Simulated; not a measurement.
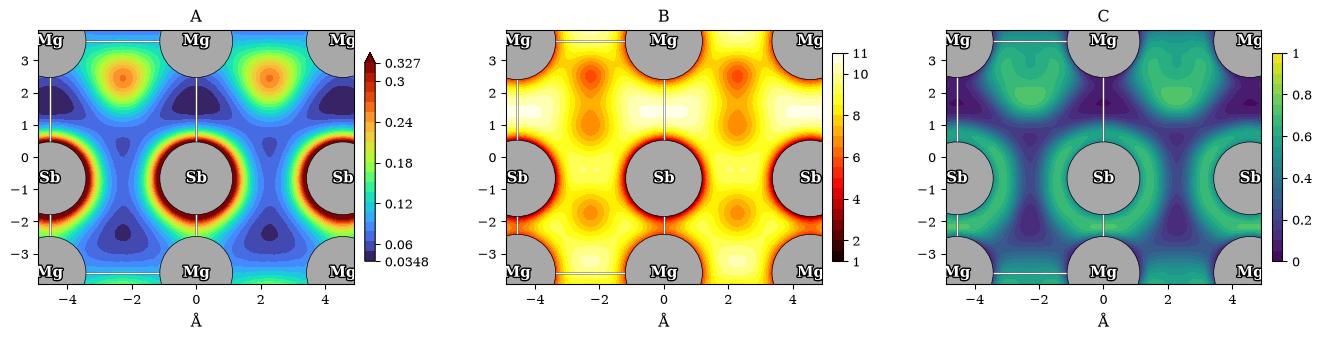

Mg$_{3}$Sb$_{2}$: 3 fields on the (100) plane of the conventional cell, with unlabelled colour scales. Grey discs cover the atomic cores.

Space group P-3m1; changed on purpose from its base cell (volume × 0.97, shape and atoms relaxed).

All numbers below come from DFT PBE, scalar-relativistic, plane waves, PAW.

The calculation's input:

```
crystal:
  lattice:
    - [4.5488236531, 0.0, 0.0]
    - [-2.2744118266, 3.9393968409, 0.0]
    - [0.0, 0.0, 7.1995718286]
  atoms:
    - { symbol: Mg, position: [0.3333333333, 0.6666666667, 0.6322157828] }
    - { symbol: Mg, position: [0.6666666667, 0.3333333333, 0.3677842172] }
    - { symbol: Mg, position: [0.0, 0.0, 0.0] }
    - { symbol: Sb, position: [0.3333333333, 0.6666666667, 0.2257195937] }
    - { symbol: Sb, position: [0.6666666667, 0.3333333333, 0.7742804063] }
basis:
  ecutwfc: 420
kpoints:
  mp_grid: { grid: [9, 9, 6] }
hamiltonian:
  xc: pbe
scf:
  occupations: { method: gaussian, width: 0.01 }
output:
  forces: true
  stress: true
  eigenvalues: true
  write_density: true
  write_potential: true
  elf: true
  volumetric_format: npy
relax:
  adjacent_minimum: "off"
  f_tol: 0.01
  max_steps: 30
  cell: { stress_tol: 0.1, fix: [volume] }
```

Command:

```sh
dft run input.yaml --threads 2 --pin off --max-ram 5120MiB --backend cpu --events-out ev --progress --plain --runs-dir out
```

Below, planes, directions and counts refer to the conventional cell (a = 4.55 Å, b = 4.55 Å, c = 7.19 Å, α = 90.00°, β = 90.00°, γ = 120.00°).

The fields are those of the relaxed geometry.

> Match the panels to the quantities (electron localisation function, electrostatic potential energy of an electron and valence pseudo-density).

Panel A: valence pseudo-density. Panel B: electrostatic potential energy of an electron (low next to the atoms, rising into the space between them). Panel C: electron localisation function. From the grid: Mg–Sb (2.93 Å): ρ is about 0.24 e/Å³ halfway, with its minimum of 0.16 e/Å³ about 1.1 Å from Mg; the ELF peaks at about 0.70 in the valence shell of Sb, 1.5 Å from its nucleus, and is about 0.70 at the midpoint.

Time and hardware: the PBE fixed-volume relaxation behind this (5 atoms in its input) took 35 s of wall time on 2 threads of Arm Neoverse V1, with a peak memory of 0.53 GiB. The host was shared, and the program was a development build.
